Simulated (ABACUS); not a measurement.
# A series of single points on RbAu

System: RbAu (2 atoms in the cell).
Method: Kohn-Sham DFT of a periodic cell, PBEsol, PseudoDojo NC SR 0.4.1 PBEsol standard, no spin polarisation (ABACUS 3.10.1).

The 7 runs differ only in the geometry, by an even scaling of the cell at fixed fractional positions. The structure derives from an entry of the Crystallography Open Database.

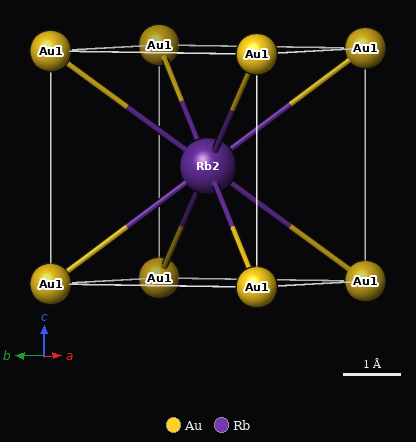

Figure 1. The structure of run 4 (ball-and-stick view of the cell of the calculation, seen at an oblique angle; atoms are numbered from 1 in the order of the input). An atom can appear more than once, as a periodic image.

## Input of run 4
```
INPUT_PARAMETERS
suffix              RbAu
calculation         scf
basis_type          pw
pseudo_dir          ./
symmetry            1
dft_functional      pbesol
ecutwfc             76
pseudo_rcut         7
nspin               1
nbands              18
ks_solver           dav
smearing_method     fd
smearing_sigma      0.00367493
scf_thr             1e-08
scf_nmax            100
mixing_type         broyden
mixing_beta         0.7
cal_force           1
cal_stress          1
kpar                4
```

## File STRU of run 4
```
ATOMIC_SPECIES
Au 196.9666 Au.upf
Rb 85.4678 Rb.upf

LATTICE_CONSTANT
1.8897261246

LATTICE_VECTORS
4.0980000000 0.0000000000 0.0000000000
0.0000000000 4.0980000000 0.0000000000
0.0000000000 0.0000000000 4.0980000000

ATOMIC_POSITIONS
Direct

Au
0.0
1
0.0000000000 0.0000000000 0.0000000000 1 1 1

Rb
0.0
1
0.5000000000 0.5000000000 0.5000000000 1 1 1
```

## File KPT of run 4
```
K_POINTS
0
Gamma
7 7 7 0 0 0
```

Command:
```bash
OMP_NUM_THREADS=1 mpirun -np 4 abacus > log
```

Run 2 differs from it as follows:
```diff
-4.0980000000 0.0000000000 0.0000000000
-0.0000000000 4.0980000000 0.0000000000
-0.0000000000 0.0000000000 4.0980000000
+4.0426148322 0.0000000000 0.0000000000
+0.0000000000 4.0426148322 0.0000000000
+0.0000000000 0.0000000000 4.0426148322
```

## Results, with one run withheld

```csv
run,volume per atom (Å³),"free energy per atom, from the lowest run given (meV)",pressure (GPa),gap on the mesh (eV)
1,32.345,0.00,0.06,1.01
2,33.034,?,?,?
3,33.722,2.06,−0.57,1.04
4,34.410,4.95,−0.83,1.05
5,35.098,8.88,−1.06,1.07
6,35.786,13.72,−1.25,1.08
7,36.475,19.37,−1.41,1.10
```

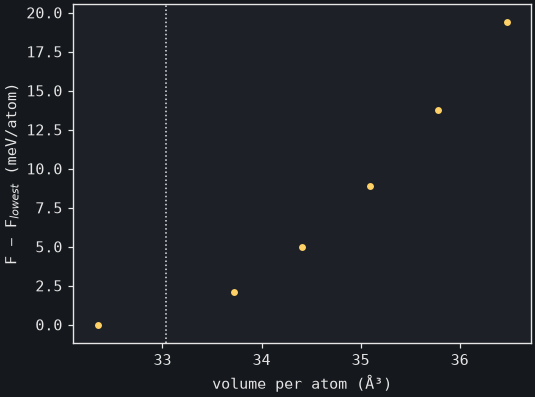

Figure 2. Free energy per atom of the runs given; the dotted line marks run 2.

Fit the runs given and predict run 2.

A cubic polynomial in V^(−2/3) (the Birch–Murnaghan form), fitted to the 6 runs given, misses them by under 0.01 meV per atom. With x = V^(−2/3) − 0.09419 Å⁻², it reads F = 5.9011 − 2966.1 x + 3.6086e+05 x² + 2.2214e+06 x³ (meV per atom). At run 2 it gives 0.36 meV per atom, and the run itself gives 0.36. The slope of the fit gives a pressure −dF/dV of −0.25 GPa there, and the run prints −0.28 GPa. The fit has its minimum at 32.519 Å³ per atom, where V d²F/dV² gives 16.3 GPa: the bulk modulus at this level, since symmetry fixes the shape and the positions. The gap on the mesh goes, without turning, from 1.01 eV in run 1 to 1.10 eV in run 7; run 2 has 1.02 eV. These are gaps of this functional on this mesh, which can miss the band edges; they aren't the measured gap.

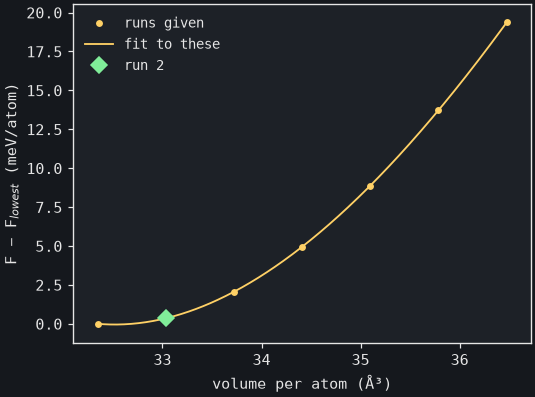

Figure 3. The fit and the withheld run.

## Some lines of the output (run 2)
```
[...]
                          Volume (Bohr^3) = 445.845
                             Volume (A^3) = 66.0673
 E_Fermi        0.5544203695         7.5432761123
 E_Fermi        0.5555542754         7.5587036936
 E_Fermi        0.5621549625         7.6485106485
 E_Fermi        0.5608554795         7.6308302752
 E_Fermi        0.5613913274         7.6381208608
 E_Fermi        0.5613752681         7.6379023620
 E_KS(sigma->0) -348.9473896114      -4747.6728009411
 E_Fermi        0.5613674164         7.6377955344
 final etot is -4747.6728018 eV
 EFERMI = 7.6377955344 eV
 TOTAL-PRESSURE: -2.782111 KBAR
 !FINAL_ETOT_IS -4747.6728017550130971 eV
```

Notes: Spin–orbit coupling is left out, which matters for Au.

Time and hardware: 7 timed runs behind this (PBEsol equation of state; inputs of 2 atoms) took 4.5 to 4.8 s of wall time each (median 4.6 s), on 4 MPI ranks of Intel Xeon 6975P-C (Granite Rapids). The hosts were shared with other jobs, which can slow a run.
